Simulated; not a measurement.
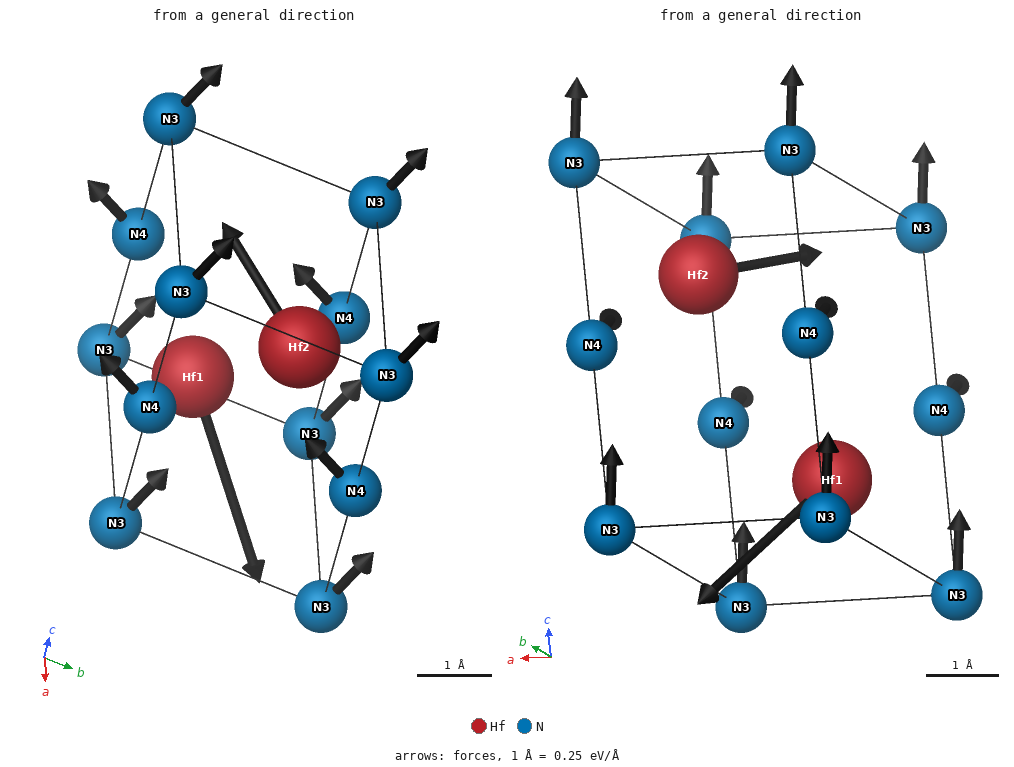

Drawn in the spheres-only manner and seen from two general directions. Lines trace the edges of the cell (the run's own, in a reduced setting). The arrows are the computed forces on the atoms.

System: HfN. Electronic-structure method: DFT r2SCAN, scalar-relativistic, plane waves, PAW. Parameters: a kinetic-energy cutoff of 500 eV, k-points about 0.20 Å⁻¹ apart, Gaussian smearing of 0.15 eV, no spin polarisation.

**Is this an equilibrium geometry?**

No. The atoms still feel forces of up to about 0.63 eV/Å, far above a usual threshold of 0.01 to 0.03 eV/Å.

**Which atom is pushed hardest?**

Hf1, about 0.63 eV/Å.

**State the average force for each kind of atom.**

Mean magnitudes: about Hf 0.5 eV/Å, N 0.21 eV/Å.

It derives from a structure listed in the Materials Project. The cell was then strained or its atoms displaced on purpose. The program was used for an electronic-structure calculation on it.

Cost: the r2SCAN single point behind this (4 atoms in its input) needed 50 s of wall time on 2 threads of Intel Xeon Platinum 8375C (Ice Lake), with a peak memory of 1 GiB. The host was shared, and the program was a development build.
